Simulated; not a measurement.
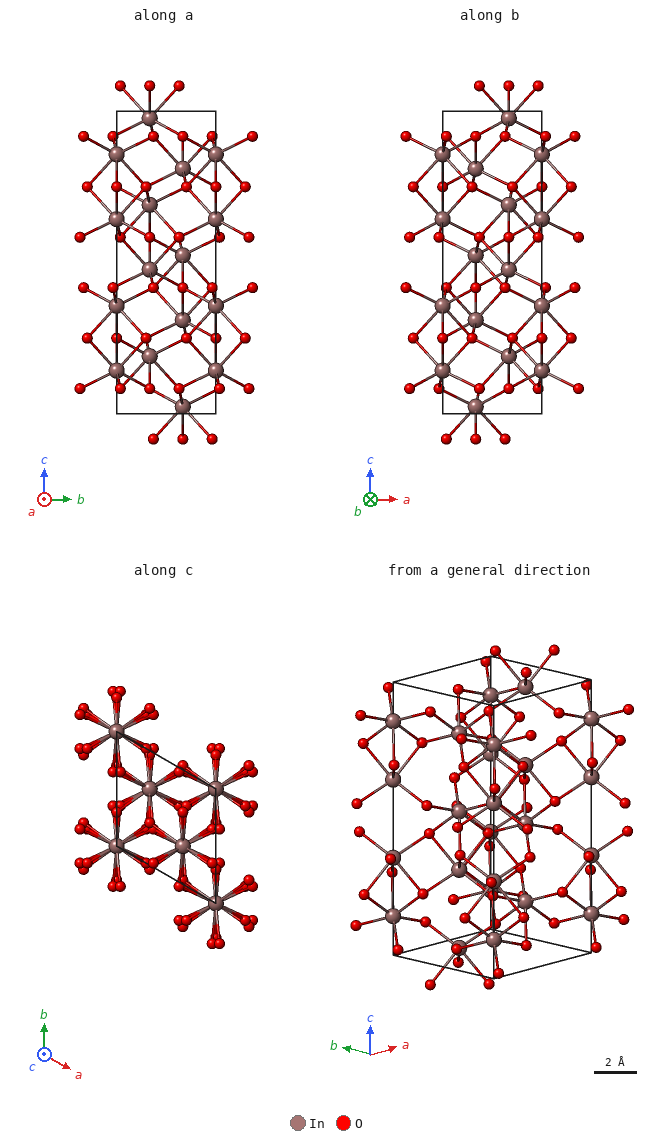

Ball-and-stick representation of a periodic structure, projected along the a axis, along the b axis, along the c axis and from a general direction. Lines trace the edges of the conventional unit cell. Some neighbours outside the box are added.

The composition is In₂O₃.

Give the prototype.

Corundum.

What is In bonded to?

Six O in a distorted octahedral arrangement at about 2.1 to 2.3 Å. Some metal-metal contacts may not be counted.

What does the coordination shell of O look like?

Four In at about 2.1 to 2.3 Å.

It goes back to a structure as deposited in the Crystallography Open Database. It is drawn as it came out of a relaxation with the program, DFT r2SCAN, scalar-relativistic, plane waves, PAW.

Time and hardware: the r2SCAN cell relaxation behind this (10 atoms in its input) took 15 min on 2 threads of Arm Neoverse N1, with a peak memory of 1.2 GiB. The host was shared, and the program was a development build.
